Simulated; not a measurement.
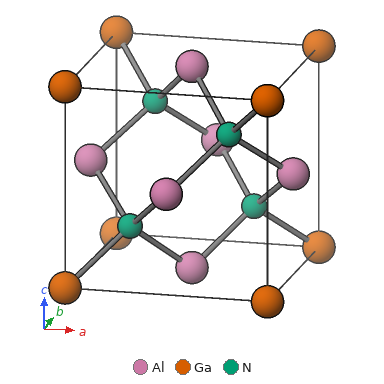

System: Al₃GaN₄, space group P-43m (No. 215). The picture shows the cell.

Starting cell:
```
CELL_PARAMETERS angstrom
4.40144 0.00000 0.00000
0.00000 4.40144 0.00000
0.00000 0.00000 4.40144
ATOMIC_POSITIONS crystal
Al 0.50000 0.50000 0.00000
Al 0.50000 0.00000 0.50000
Al 0.00000 0.50000 0.50000
Ga 0.00000 0.00000 0.00000
N 0.74416 0.74416 0.25584
N 0.74416 0.25584 0.74416
N 0.25584 0.74416 0.74416
N 0.25584 0.25584 0.25584
```

Calculation: one atom of a crystal moved along a line, all else fixed, by plane-wave density functional theory with PAW datasets, free energies less that of the undisturbed cell, pressure positive in compression; scalar-relativistic. Level: r2SCAN, no spin polarisation.

```tsv
setting	value
wave cutoff	500 eV
k mesh	6×6×6
occupations	Gaussian
smearing width	0.05 eV
k shift	(0, 0, 0) (mesh steps)
start	as given
moved atom	1
direction	(0.5682, 0.5682, 0.5953) (Cartesian unit vector)
```

What does the calculation give for the energy change, force along the direction (sum over moved atoms), pressure and gap on the k mesh against displacement? The displacement takes the values −0.10, −0.08, −0.06, −0.04, −0.02, 0.00, 0.04, 0.06, 0.08, 0.10 Å.

The energy rises on both sides of the starting structure, which is therefore the lowest of these points. The energy change is 0.0971 eV/cell at displacement −0.10 Å and 0.1191 eV/cell at 0.10 Å; the lowest computed point is at displacement 0.00 Å (0.0000 eV/cell). The force along the direction (sum over moved atoms) falls from 1.85 eV/Å at displacement −0.10 Å to −2.51 eV/Å at 0.10 Å, and changes sign near 0.00 Å. The pressure goes from 0.281 GPa at displacement −0.10 Å to 0.374 GPa at 0.10 Å, not monotonically, with a low of −0.030 GPa at 0.00 Å, and changes sign near −0.03 Å and 0.02 Å. The gap on the k mesh stays open and runs from 3.541 eV at displacement −0.10 Å to 3.814 eV at 0.10 Å, with its largest value, 4.011 eV, at 0.00 Å.

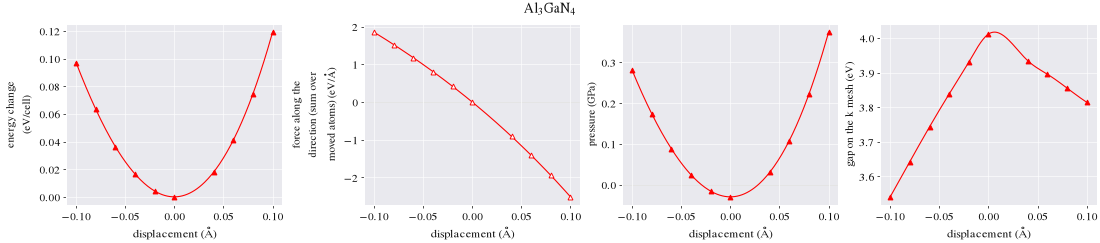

Note: reference crystal is not relaxed.

Run times: 10 of the runs behind this (r2SCAN single point; inputs of 8 atoms) needed 8.7 to 17 s of wall time each (median 8.8 s), on 2 threads of AMD EPYC 9R45 (Zen 5) or Intel Xeon at 2.5 GHz (Skylake/Cascade Lake). Launch command: `dft run input.yaml --threads 2 --pin off --max-ram 5120MiB --backend cpu --events-out ev --progress --plain --runs-dir out`. The hosts were shared, and the program was a development build.
